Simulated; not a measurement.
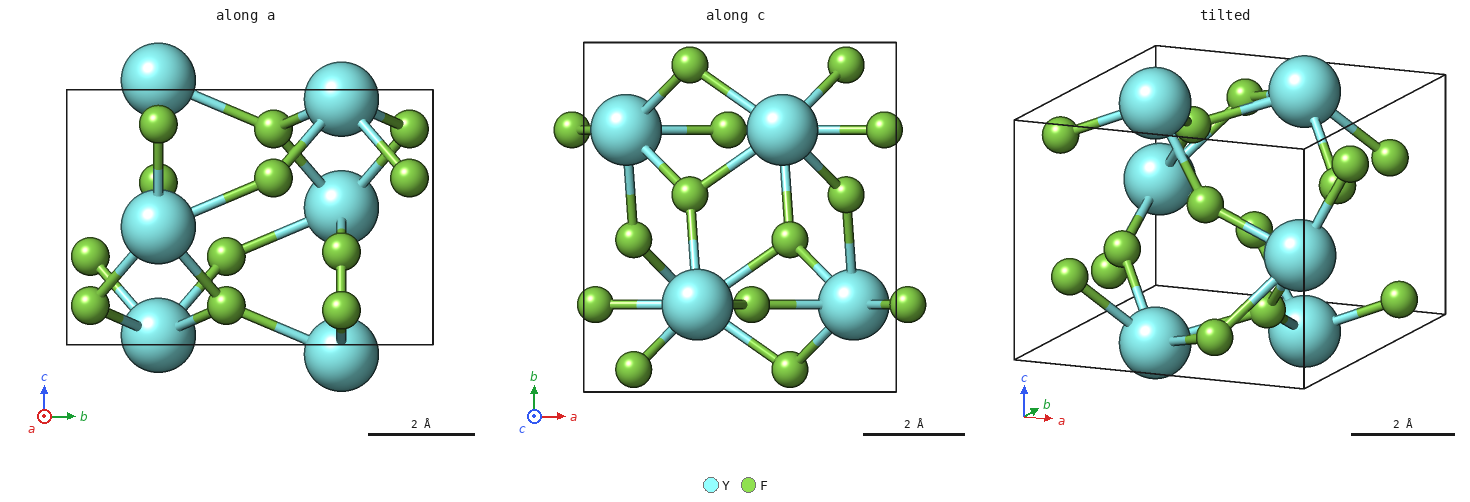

An orthographic ball-and-stick view of the structure, along the a axis, along the c axis and slightly off an axis. One conventional unit cell is framed, with atoms on its boundary repeated.

The cell is given by a = 6.19 Å, b = 6.93 Å, c = 4.82 Å, α = 90.00°, β = 90.00°, γ = 90.00°.

Connected in the drawing: F–Y up to 2.91 Å (cut-off distances).

**What ratio of elements does the structure have?**

YF3. The cell holds 4 Y, 12 F, counting shared atoms by their share.

**Space group?**

Pnma (No. 62), with Y on 4c, F on 4c and F on 8d.

**Is the bonded network molecular, chain-like, layered or three-dimensional?**

The bonds build a three-dimensional framework.

The model was built from a structure as deposited in the Crystallography Open Database. This is the structure after a relaxation with DFT PBE, scalar-relativistic, plane waves, PAW.

Timing: a run of the PBE cell relaxation behind this (16 atoms in its input) took 4.5 min of wall time on one thread of Arm Neoverse V2, with a peak memory of 0.71 GiB. The host was shared, and the program was a development build.
